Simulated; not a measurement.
GaP: geometry relaxation

GaP (P6₃mc, 4 atoms in the cell), computed with DFT PBE, scalar-relativistic, plane waves, PAW, PAW set soft_1, no spin polarisation.

The structure derives from a Materials Project entry. Figures and captions count atoms from 1; the log counts them from 0 in places.

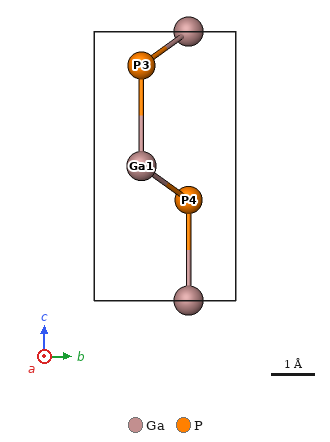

Fig. 1: The structure as given in the input (ball-and-stick view of the cell of the calculation, along the a axis; atoms are numbered from 1 in the order of the input). Near neighbours in the crystal (not all of them lie inside the picture): Ga has 4 P at 2.36 to 2.37 Å; P has 4 Ga at 2.36 to 2.37 Å.

Results in brief:

| quantity | value |
| --- | --- |
| outcome | converged |
| space group (tolerance 0.01 Å) | P6₃mc (186) |
| electrons treated | 36 |
| free energy | −9079.0919 eV |
| Fermi energy | 7.435 eV |
| gap on the k-point mesh | 1.29 eV |
| pressure | 0.04 GPa |
| final volume | 83.43 Å³ |
| largest force (length of the vector) at the end | under 0.001 eV/Å |
| final cell | a = 3.881 Å, b = 3.881 Å, c = 6.394 Å, α = 90.00°, β = 90.00°, γ = 120.00° |
| hardware | 1 thread of Arm Neoverse N1, 98 GiB of memory available, shared host |
| wall time | 59 s |
| peak memory | 0.34 GiB |

Input file:
```yaml
crystal:
  lattice:
    - [3.8417188846, 0.0, 0.0]
    - [-1.9208594423, 3.3270261483, 0.0]
    - [0.0, 0.0, 6.33293273]
  atoms:
    - { symbol: Ga, position: [0.66666667, 0.33333333, 0.50005449] }
    - { symbol: Ga, position: [0.33333333, 0.66666667, 5.449e-05] }
    - { symbol: P, position: [0.66666667, 0.33333333, 0.87394551] }
    - { symbol: P, position: [0.33333333, 0.66666667, 0.37394551] }
basis:
  ecutwfc: 420
kpoints:
  mp_grid: { grid: [9, 9, 4] }
hamiltonian:
  xc: pbe
  pseudopotentials: { kind: paw, paw: { folder: soft_1 } }
scf:
  occupations: { method: gaussian, width: 0.02 }
output:
  forces: true
  stress: true
  eigenvalues: true
  write_density: true
  write_potential: true
  elf: true
  volumetric_format: npy
relax:
  adjacent_minimum: "off"
  f_tol: 0.005
  max_steps: 80
  cell: { stress_tol: 0.05 }
```

Run as:
```bash
dft run input.yaml --threads 1 --pin off --max-ram 2048MiB --backend cpu --events-out ev --progress --plain --runs-dir out
```

The program's output:
```
Engine: dft, aarch64-unknown-linux-gnu
Pseudopotentials: kind: paw
Pseudopotential: Ga, paw, valence charge 13, recommended cutoff 420 eV (normal), [file]
Pseudopotential: P, paw, valence charge 5, recommended cutoff 420 eV (normal), [file]
Functional definition: PBE
  parameter kappa = 0.804
  parameter beta = 0.06672455060314922
  exchange = pbe_x(kappa = kappa, mu = beta*pi^2/3)
  correlation = pbe_c(beta = beta)
Crystal: 4 atoms, lattice volume = 80.944 Å³
Basis set: ecut = 420 eV, 1581 PW (Γ), exchange–correlation on 54×54×90 points (8 copies of the dense FFT grid, shifted against one another)
Bands: 22, of which v1, the nominal top of the filled ones, is band 18 counted from 1 (17 counted from 0)
Symmetry: 12 space group operations
Space group: P63mc (ITA 186), of the structure as read, at distance tolerance 4.3e-5 Å
k-points: 36 of 324 (time reversal used)
Non-local potential: Ga, projectors of the file, l = 0: 2, l = 1: 2, l = 2: 3, l = 3: 1
Non-local potential: P, projectors of the file, l = 0: 2, l = 1: 2, l = 2: 1
PAW form: soft (Blöchl's): semilocal exchange-correlation on the pseudo side does not see the compensation charge
PAW one-centre angular grid: Ga, 590 points (default); XC on 64 Gauss nodes
PAW one-centre angular grid: P, 110 points (default); XC on 64 Gauss nodes
Initial density: superposition of atomic densities (chi_scale 0.1, normalization cell, long waves kept (reshape's long-wave potential 0.00 eV rms))
Initial wavefunctions: pseudopotential atomic-orbital guess
Functional: x = pbe(κ = 0.804, μ = 0.2195149727645171), c = pbe(β = 0.06672455060314922)
SCF iter   1: F=—  HF=-9079.378736 eV  |F-HF|=—  |Δ(HF+E_count)|=         —  Δρ=4.66e-2  dr2=1.42e0  ethr=3.10e-3  ⟨swp⟩=7.1  Hψ=4227  notcnv=0
preconditioner: auto → Resta (q_TF=auto, 2.384 Å⁻¹)  ε∞=4.2  [insulator: Δε(μ)=1.628 eV  Ē_g=13.753 eV  σ=0.020 eV  W_gap=1.00  n_scr=22 (ndim 8)  ℏωp=24.8 eV  f_vac=0.000  D(μ)=0.00/eV (n_scr^D=0)  ε∞_Penn≈4.2]
SCF iter   2: F=—  HF=-9079.128807 eV  |F-HF|=—  |Δ(HF+E_count)|=   2.50e-1  Δρ=2.66e-2  dr2=4.15e-1  ethr=3.10e-3  ⟨swp⟩=2.0  Hψ=1224  notcnv=0
SCF iter   3: F=—  HF=-9079.081932 eV  |F-HF|=—  |Δ(HF+E_count)|=   4.69e-2  Δρ=5.05e-3  dr2=2.29e-2  ethr=1.15e-3  ⟨swp⟩=3.0  Hψ=1588  notcnv=0
SCF iter   4: F=—  HF=-9079.070773 eV  |F-HF|=—  |Δ(HF+E_count)|=   1.12e-2  Δρ=2.23e-3  dr2=6.05e-3  ethr=6.35e-5  ⟨swp⟩=3.0  Hψ=1675  notcnv=0
SCF iter   5: F=—  HF=-9079.071217 eV  |F-HF|=—  |Δ(HF+E_count)|=   4.45e-4  Δρ=9.63e-4  dr2=9.33e-4  ethr=1.68e-5  ⟨swp⟩=2.0  Hψ=1584  notcnv=0
SCF iter   6: F=—  HF=-9079.072521 eV  |F-HF|=—  |Δ(HF+E_count)|=   1.30e-3  Δρ=1.24e-4  dr2=1.75e-5  ethr=2.59e-6  ⟨swp⟩=2.9  Hψ=1545  notcnv=0
SCF iter   7: F=—  HF=-9079.072576 eV  |F-HF|=—  |Δ(HF+E_count)|=   5.52e-5  Δρ=4.01e-5  dr2=1.25e-6  ethr=4.85e-8  ⟨swp⟩=2.6  Hψ=1435  notcnv=0
SCF iter   8: F=-9079.072581 eV  HF=-9079.072581 eV  |F-HF|=7.72e-8  |Δ(HF+E_count)|=   4.65e-6  Δρ=6.63e-6  dr2=3.29e-8  ethr=2.78e-10  ⟨swp⟩=10.7  Hψ=6667  notcnv=0
SCF 1 converged in 8 iterations: F = -9079.072581 eV  dr2 = 3.29e-8
  greatest PAW one-centre occupation: 0.994 electrons in one spin orbital (limit 2), on the Ga atom at site 0 (counted from 0), in its partial waves of l = 2
relax step   1: F+E_penalty+E_count = -9079.07258110 eV  Δ(F+E_penalty+E_count) = +0.000e0 eV  max|allowed force component| = 3.078e-3 eV/Å  Δτ_max = 0.0000 Å  P = +2.519 GPa  Ω = 80.944 Å³  (8 SCF iters, dr2 threshold 1.00e-7 eV, accepted)
Crystal: 4 atoms, lattice volume = 82.704 Å³
Basis set: ecut = 420 eV, 1641 PW (Γ), exchange–correlation on 54×54×90 points (8 copies of the dense FFT grid, shifted against one another)
Initial density: handed on by an earlier stage of this run
Initial wavefunctions: those handed on with the density
iter 1 solved again at ethr=3.31e-6 eV; its pass at ethr=3.10e-3 eV (dr2=1.19e-3 eV) is discarded
SCF iter   1: F=—  HF=-9079.090051 eV  |F-HF|=—  |Δ(HF+E_count)|=         —  Δρ=1.06e-3  dr2=1.28e-3  ethr=3.31e-6  ⟨swp⟩=2.5  Hψ=4817  notcnv=0
preconditioner: auto → Resta (q_TF=auto, 2.375 Å⁻¹)  ε∞=4.1  [insulator: Δε(μ)=1.304 eV  Ē_g=13.829 eV  σ=0.020 eV  W_gap=1.00  n_scr=22 (ndim 8)  ℏωp=24.5 eV  f_vac=0.026  D(μ)=0.00/eV (n_scr^D=0)  ε∞_Penn≈4.1]
SCF iter   2: F=—  HF=-9079.089859 eV  |F-HF|=—  |Δ(HF+E_count)|=   1.92e-4  Δρ=5.88e-4  dr2=4.10e-4  ethr=3.31e-6  ⟨swp⟩=1.6  Hψ=883  notcnv=0
SCF iter   3: F=—  HF=-9079.089854 eV  |F-HF|=—  |Δ(HF+E_count)|=   5.14e-6  Δρ=1.25e-4  dr2=2.03e-5  ethr=1.14e-6  ⟨swp⟩=2.0  Hψ=1020  notcnv=0
SCF iter   4: F=—  HF=-9079.089877 eV  |F-HF|=—  |Δ(HF+E_count)|=   2.26e-5  Δρ=6.70e-5  dr2=3.13e-6  ethr=5.65e-8  ⟨swp⟩=2.0  Hψ=1438  notcnv=0
SCF iter   5: F=—  HF=-9079.089875 eV  |F-HF|=—  |Δ(HF+E_count)|=   1.60e-6  Δρ=3.21e-5  dr2=6.80e-7  ethr=8.70e-9  ⟨swp⟩=2.0  Hψ=1440  notcnv=0
SCF iter   6: F=-9079.089876 eV  HF=-9079.089876 eV  |F-HF|=4.84e-8  |Δ(HF+E_count)|=   1.38e-6  Δρ=4.11e-6  dr2=1.62e-8  ethr=1.11e-9  ⟨swp⟩=12.3  Hψ=6798  notcnv=0
SCF 2 converged in 6 iterations: F = -9079.089876 eV  dr2 = 1.62e-8
  greatest PAW one-centre occupation: 0.994 electrons in one spin orbital (limit 2), on the Ga atom at site 1 (counted from 0), in its partial waves of l = 2
relax step   2: F+E_penalty+E_count = -9079.08987643 eV  Δ(F+E_penalty+E_count) = -1.730e-2 eV  max|allowed force component| = 7.891e-4 eV/Å  Δτ_max = 0.0004 Å  P = +0.719 GPa  Ω = 82.704 Å³  energy of the carried Pulay correction = -3.008e-4 eV  (6 SCF iters, dr2 threshold 4.00e-7 eV, accepted)
Crystal: 4 atoms, lattice volume = 83.429 Å³
Basis set: ecut = 420 eV, 1665 PW (Γ), exchange–correlation on 54×54×90 points (8 copies of the dense FFT grid, shifted against one another)
iter 1 solved again at ethr=5.08e-7 eV; its pass at ethr=3.10e-3 eV (dr2=1.83e-4 eV) is discarded
SCF iter   1: F=—  HF=-9079.091481 eV  |F-HF|=—  |Δ(HF+E_count)|=         —  Δρ=4.26e-4  dr2=2.07e-4  ethr=5.08e-7  ⟨swp⟩=3.0  Hψ=4735  notcnv=0
preconditioner: auto → Resta (q_TF=auto, 2.372 Å⁻¹)  ε∞=4.1  [insulator: Δε(μ)=1.284 eV  Ē_g=13.800 eV  σ=0.020 eV  W_gap=1.00  n_scr=22 (ndim 8)  ℏωp=24.4 eV  f_vac=0.025  D(μ)=0.00/eV (n_scr^D=0)  ε∞_Penn≈4.1]
SCF iter   2: F=—  HF=-9079.091451 eV  |F-HF|=—  |Δ(HF+E_count)|=   2.95e-5  Δρ=2.36e-4  dr2=6.69e-5  ethr=5.08e-7  ⟨swp⟩=1.7  Hψ=912  notcnv=0
SCF iter   3: F=—  HF=-9079.091451 eV  |F-HF|=—  |Δ(HF+E_count)|=   3.85e-7  Δρ=4.74e-5  dr2=3.23e-6  ethr=1.86e-7  ⟨swp⟩=2.0  Hψ=1040  notcnv=0
SCF iter   4: F=-9079.091455 eV  HF=-9079.091454 eV  |F-HF|=1.52e-7  |Δ(HF+E_count)|=   3.26e-6  Δρ=1.44e-5  dr2=1.91e-7  ethr=1.11e-9  ⟨swp⟩=9.4  Hψ=6532  notcnv=0
SCF 3 converged in 4 iterations: F = -9079.091455 eV  dr2 = 1.91e-7
relax step   3: F+E_penalty+E_count = -9079.09145450 eV  Δ(F+E_penalty+E_count) = -1.578e-3 eV  max|allowed force component| = 3.517e-4 eV/Å  Δτ_max = 0.0002 Å  P = +0.037 GPa  Ω = 83.429 Å³  energy of the carried Pulay correction = -4.228e-4 eV  (4 SCF iters, dr2 threshold 4.00e-7 eV, accepted)
Initial wavefunctions: pseudopotential atomic-orbital guess (no wavefunctions were taken with the density)
iter 1 solved again at ethr=9.86e-7 eV; its pass at ethr=3.10e-3 eV (dr2=3.55e-4 eV) is discarded
SCF iter   1: F=—  HF=-9079.089626 eV  |F-HF|=—  |Δ(HF+E_count)|=         —  Δρ=3.52e-4  dr2=2.48e-6  ethr=9.86e-7  ⟨swp⟩=3.2  Hψ=6450  notcnv=0
preconditioner: auto → Resta (q_TF=auto, 2.372 Å⁻¹)  ε∞=4.1  [insulator: Δε(μ)=1.287 eV  Ē_g=13.802 eV  σ=0.020 eV  W_gap=1.00  n_scr=22 (ndim 8)  ℏωp=24.4 eV  f_vac=0.023  D(μ)=0.00/eV (n_scr^D=0)  ε∞_Penn≈4.1]
SCF iter   2: F=—  HF=-9079.091308 eV  |F-HF|=—  |Δ(HF+E_count)|=   1.68e-3  Δρ=1.82e-4  dr2=1.35e-6  ethr=6.88e-9  ⟨swp⟩=2.0  Hψ=1437  notcnv=0
SCF iter   3: F=—  HF=-9079.091812 eV  |F-HF|=—  |Δ(HF+E_count)|=   5.04e-4  Δρ=6.17e-5  dr2=1.51e-7  ethr=3.74e-9  ⟨swp⟩=2.0  Hψ=1406  notcnv=0
SCF iter   4: F=—  HF=-9079.091880 eV  |F-HF|=—  |Δ(HF+E_count)|=   6.73e-5  Δρ=4.75e-6  dr2=1.71e-8  ethr=4.18e-10  ⟨swp⟩=2.0  Hψ=1429  notcnv=0
SCF iter   5: F=—  HF=-9079.091880 eV  |F-HF|=—  |Δ(HF+E_count)|=   1.85e-7  Δρ=1.80e-6  dr2=5.23e-9  ethr=4.74e-11  ⟨swp⟩=3.0  Hψ=1520  notcnv=0
SCF iter   6: F=—  HF=-9079.091880 eV  |F-HF|=—  |Δ(HF+E_count)|=   8.07e-9  Δρ=7.95e-7  dr2=8.37e-10  ethr=1.45e-11  ⟨swp⟩=2.0  Hψ=1065  notcnv=0
SCF iter   7: F=-9079.091880 eV  HF=-9079.091880 eV  |F-HF|=3.46e-11  |Δ(HF+E_count)|=   4.28e-9  Δρ=1.75e-7  dr2=2.66e-11  ethr=1.00e-12  ⟨swp⟩=6.3  Hψ=4536  notcnv=0
SCF 4 converged in 7 iterations: F = -9079.091880 eV  dr2 = 2.66e-11
relax step   4: F+E_penalty+E_count = -9079.09187988 eV  Δ(F+E_penalty+E_count) = -4.254e-4 eV  max|allowed force component| = 3.462e-4 eV/Å  Δτ_max = 0.0000 Å  P = +0.036 GPa  Ω = 83.429 Å³  stress off target by 3.87e-2 GPa  SCF on the basis re-selected at this cell (its energy is not comparable with the rows above)  (7 SCF iters)
```

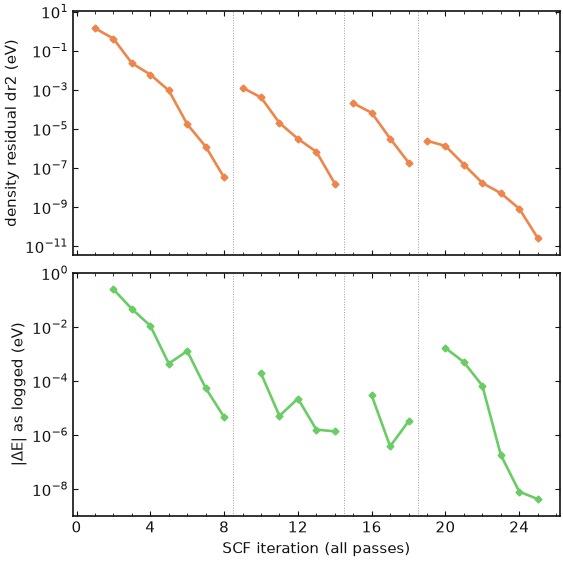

Fig. 2: Convergence of the self-consistent field: density residual dr2 and size of the energy change against the SCF iteration. The dotted lines part the SCF passes of the relaxation: geometry steps, rejected trials and re-solves on a re-selected basis. The passes take 8, 6, 4 and 7 iterations.

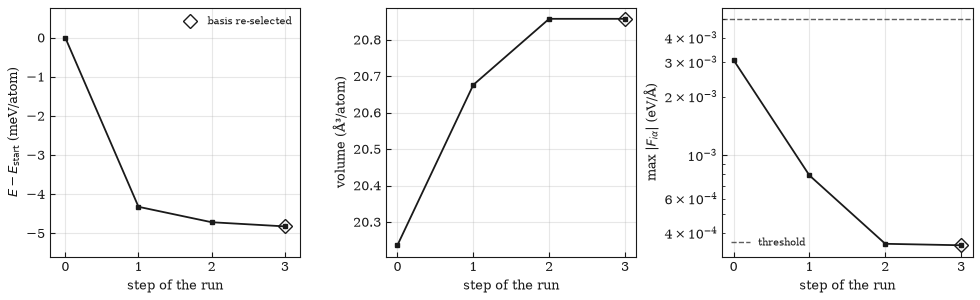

Fig. 3: Progress of the relaxation, step by step (the first geometry is step 0 here and step 1 in the log).

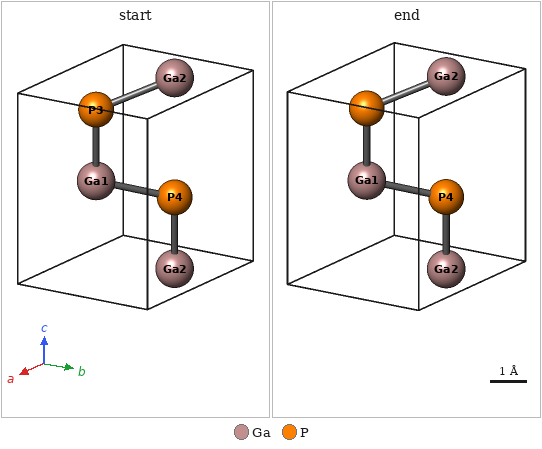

Fig. 4: Before (left) and after (right) the relaxation, at one scale (ball-and-stick view of the cell of the calculation, seen at an oblique angle). After 2 geometry steps the energy has fallen by 4.7 meV per atom. Largest force component: 0.0031 eV/Å at the start, 0.00035 eV/Å at the end. Pressure: 2.52 GPa at the start and 0.04 GPa at the end. No atom moves by more than 0.005 Å relative to the cell. The drawn cell changes as follows: a = b 3.842 → 3.881 Å (+1.0 %), c 6.333 → 6.394 Å (+1.0 %); the volume changes by +3.1 %. Distances before and after: Ga1–P3 2.368 → 2.392 Å, Ga1–P4 2.357 → 2.381 Å. The space group stays P6_3mc (No. 186). A last SCF at the same geometry on a re-selected plane-wave basis shifts the energy by −0.1 meV per atom. (Atoms are counted from 1 in the order of the input.)

```
basis re-selected at this cell: Δ(F+E_penalty+E_count) = -4.254e-4 eV, ΔP = -0.000 GPa vs the last step (what re-selecting the basis moved, of the pressure what is left beyond the Pulay correction that the steps carried, after the strain that the cell walked since its last selection, with what the two solves' SCF thresholds leave and, on support functions, any second-order correction that the steps lacked; it is no measure of the basis error at this ecutwfc). This SCF's stress stands 3.87e-2 GPa from its target on what of the cell is left free (relax.cell.stress_tol is 5.00e-2 GPa) and its largest allowed force component is 3.46e-4 eV/Å (relax.f_tol is 5.00e-3 eV/Å): within both
SCF converged after 7 iterations
Free energy (F): -9079.091880 eV
Harris-Foulkes:  -9079.091880 eV  (|F-HF|=3.46e-11)
Internal energy: -9079.091880 eV  (E = F + TS)
E sigma→0 (E₀):  -9079.091880 eV
Fermi energy:    7.434580 eV
--- Per-component energies (eV) ---
  E_band       = -127.917927
  E_kinetic    = 359.850660
  E_local      = -3396.513818  (includes V_loc(G=0)·N_el)
  E_nonlocal   = -120.394370
  E_hartree    = 2046.967344
  E_xc         = -271.821542
  E_vxc        = -233.188673  (∫ρ·V_xc dr)
  E_paw        = -5100.568797  (= ΣΔE_a)
  E_vpaw       = -831.605987  (= ΣTr[D̂ρ^β])
  E_aug_tail   = -0.000427  (compensation charges beyond the density's cutoff)
  E_ewald      = -2596.610930
  E_smearing   = -0.000000  (= −TS)
  E_closure    = 0.000000  (closes the sum)
  Σ components = -9079.091880   (vs F -9079.091880, Δ=0.00e0)
--- Forces (eV/Å), atoms counted from 1 ---
  atom   1  Ga    -0.00000000    -0.00000000     0.00034631
  atom   2  Ga     0.00000000     0.00000000     0.00034631
  atom   3  P      0.00000000     0.00000000    -0.00034607
  atom   4  P      0.00000000    -0.00000000    -0.00034607
  max |Σ_I F_I| component: 4.86e-7 eV/Å
--- Stress (GPa, compression-positive) ---
        0.035196       0.000000       0.000000
        0.000000       0.035196      -0.000000
        0.000000      -0.000000       0.038690
  P = ⅓ Tr σ = 0.0364 GPa (0.364 kbar)
--- Band table (eV; the first three rows and the last of 36) ---
  k-point 0: bands = ["-7.8615", "-7.7880", "-7.7840", "-7.7840", "-7.7709", "-7.7709", "-7.7066", "-7.7066", "-7.6883", "-7.6883", "-5.5812", "-3.6222", "0.2241", "5.5976", "5.5976", "6.6253", "6.7912", "6.7912", "8.0777", "8.3920", "10.4575", "10.4575"]
  k-point 1: bands = ["-7.8512", "-7.7994", "-7.7825", "-7.7825", "-7.7732", "-7.7732", "-7.7035", "-7.7035", "-7.6905", "-7.6905", "-5.3884", "-4.0809", "1.0426", "5.0092", "5.7392", "5.7392", "6.5709", "6.5709", "8.2762", "9.3096", "10.6650", "10.6650"]
  k-point 2: bands = ["-7.8259", "-7.8259", "-7.7783", "-7.7783", "-7.7783", "-7.7783", "-7.6966", "-7.6966", "-7.6966", "-7.6966", "-4.8411", "-4.8411", "2.8502", "2.8502", "6.1180", "6.1180", "6.1180", "6.1180", "8.8335", "8.8335", "11.2074", "11.2074"]
  k-point 35: bands = ["-7.8728", "-7.8728", "-7.7524", "-7.7524", "-7.7489", "-7.7489", "-7.7009", "-7.7009", "-7.6991", "-7.6991", "-2.9218", "-2.9218", "0.2427", "0.2427", "2.9926", "2.9926", "5.1200", "5.1200", "9.2379", "9.2379", "11.6286", "11.6286"]
--- Relaxed structure (3 steps of the walk, 3 accepted, 1 SCFs on fresh bases) ---
  F+E_penalty+E_count = -9079.09187988 eV   max|allowed force component| = 3.462e-4 eV/Å   (the final SCF, on the basis selected at the relaxed cell)
  cell:  # Å, volume = 83.4293 Å³
    - [3.881491133438434, -9.122262646327025e-34, -4.5611313231635125e-34]
    - [-1.940745566719217, 3.3614699261217384, 6.230621257438288e-34]
    - [-7.518857758675665e-34, -2.2556573276026997e-33, 6.394265264919842]
  atoms:
    - { symbol: Ga, position: [0.6666666666666666, 0.3333333333333333, 0.49995026835615336] }
    - { symbol: Ga, position: [0.3333333333333333, 0.6666666666666666, -4.973164384659758e-5] }
    - { symbol: P, position: [0.6666666666666666, 0.3333333333333333, 0.8740497316438467] }
    - { symbol: P, position: [0.3333333333333333, 0.6666666666666666, 0.3740497316438466] }
```

Trajectory as extended XYZ (Å, eV, eV/Å), 4 frames, from step=1 to step=4:
```
4
Lattice="3.8417 0.0000 0.0000 -1.9209 3.3270 0.0000 0.0000 0.0000 6.3329" Properties=species:S:1:pos:R:3:forces:R:3 step=1 energy=-9079.07258 pressure_GPa=2.52
Ga    1.9209    1.1090    3.1668    0.0000   0.0000   0.0031
Ga    0.0000    2.2180    0.0003    0.0000   0.0000   0.0031
P     1.9209    1.1090    5.5346    0.0000   0.0000  -0.0031
P     0.0000    2.2180    2.3682    0.0000   0.0000  -0.0031
4
Lattice="3.8699 0.0000 0.0000 -1.9349 3.3514 0.0000 0.0000 0.0000 6.3768" Properties=species:S:1:pos:R:3:forces:R:3 step=2 energy=-9079.08988 pressure_GPa=0.72
Ga    1.9349    1.1171    3.1883    0.0000   0.0000   0.0008
Ga    0.0000    2.2343   -0.0001    0.0000   0.0000   0.0008
P     1.9349    1.1171    5.5734    0.0000   0.0000  -0.0008
P     0.0000    2.2343    2.3850    0.0000   0.0000  -0.0008
4
Lattice="3.8815 0.0000 0.0000 -1.9407 3.3615 0.0000 0.0000 0.0000 6.3943" Properties=species:S:1:pos:R:3:forces:R:3 step=3 energy=-9079.09145 pressure_GPa=0.04
Ga    1.9407    1.1205    3.1968    0.0000   0.0000   0.0004
Ga    0.0000    2.2410   -0.0003    0.0000   0.0000   0.0004
P     1.9407    1.1205    5.5889    0.0000   0.0000  -0.0003
P     0.0000    2.2410    2.3918    0.0000   0.0000  -0.0003
4
Lattice="3.8815 0.0000 0.0000 -1.9407 3.3615 0.0000 0.0000 0.0000 6.3943" Properties=species:S:1:pos:R:3:forces:R:3 step=4 energy=-9079.09188 pressure_GPa=0.04
Ga    1.9407    1.1205    3.1968    0.0000   0.0000   0.0003
Ga    0.0000    2.2410   -0.0003    0.0000   0.0000   0.0003
P     1.9407    1.1205    5.5889    0.0000   0.0000  -0.0003
P     0.0000    2.2410    2.3918    0.0000   0.0000  -0.0003
```

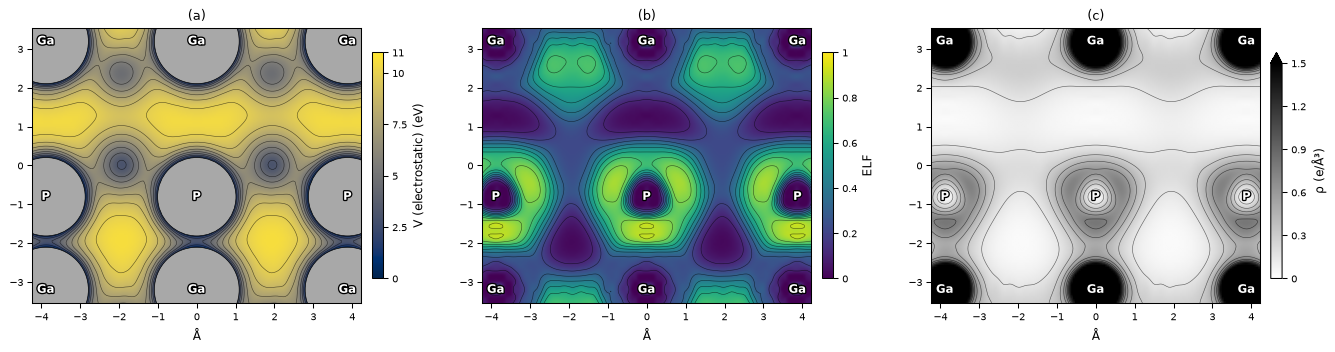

Fig. 5: (a) electrostatic potential (local pseudopotential plus Hartree) felt by an electron; (b) ELF; (c) valence electron density on the (100) plane of the conventional cell. Grey discs, where drawn, cover atomic cores. Atoms in the plane: Ga and P. Ga–P (2.39 Å): ρ is about 0.51 e/Å³ halfway; the ELF is about 0.75 at the midpoint. Away from the nuclei the density in this plane falls to 0.03 e/Å³ at its lowest. Outside the cores the potential energy rises away from the atoms and is highest about 2.2 Å from the nearest atoms; outside the discs it spans about 10 eV, and its zero is arbitrary. In a PAW calculation such maps are meaningful between the atoms, not at the nuclei.
